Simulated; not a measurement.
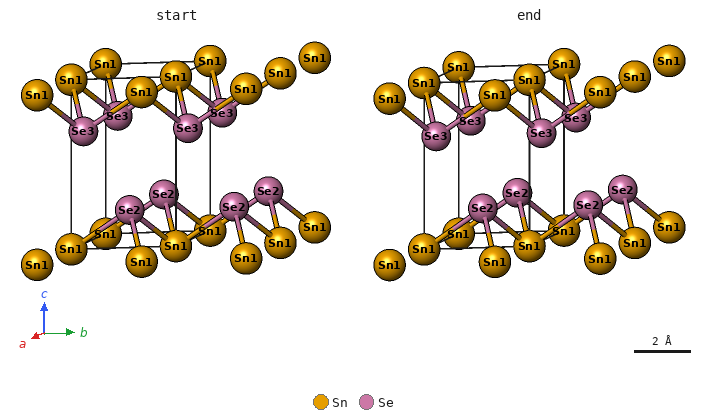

The structure of solid SnSe$_{2}$ (set up in P-3m1) (coarse preliminary run) before (left) and after (right) a relaxation, at one scale.

Style: ball-and-stick. Shown: the cell of the calculation, repeated 2 × 2 × 1 with one cell outlined, slightly off an axis.

These are results of DFT PBE+D3(BJ), scalar-relativistic, plane waves, PAW, not measurements. Set-up: plane-wave cutoff 420 eV; k-point mesh 6 × 6 × 4; occupations gaussian; smearing width 0.1 eV; no spin polarisation; cell and atoms relaxed; force threshold 0.05 eV/Å; at most 80 steps.

Question: What changed between the two?

Answer: The energy falls by 18.2 meV per atom in 2 accepted moves (4 points after the start). Largest force component: 0.72 eV/Å at the start, 0.014 eV/Å at the end. Pressure: 2.99 GPa at the start and −0.04 GPa at the end. The line search rejected the trial step at point 1 of the run, counted from 0. The SCF was repeated once at an unchanged geometry on a basis and grid sized afresh for the cell, which shifted the energy by less than 0.05 meV per atom at most. The largest moves relative to the cell, 0.088 Å, are those of Se2 and Se3. Se2 goes along +c. Sn stays in place. The volume changes by −0.3 %, with a = b 3.811 → 3.840 Å (+0.8 %), c 6.137 → 6.023 Å (−1.9 %). Some distances before and after: Sn1–Se2 2.682 → 2.731 Å. The space group stays P-3m1 (No. 164). The run took 2.9 s on 4 threads of Intel(R) Xeon(R) 6975P-C (Granite Rapids) (shared host), peak memory 0.48 GiB.
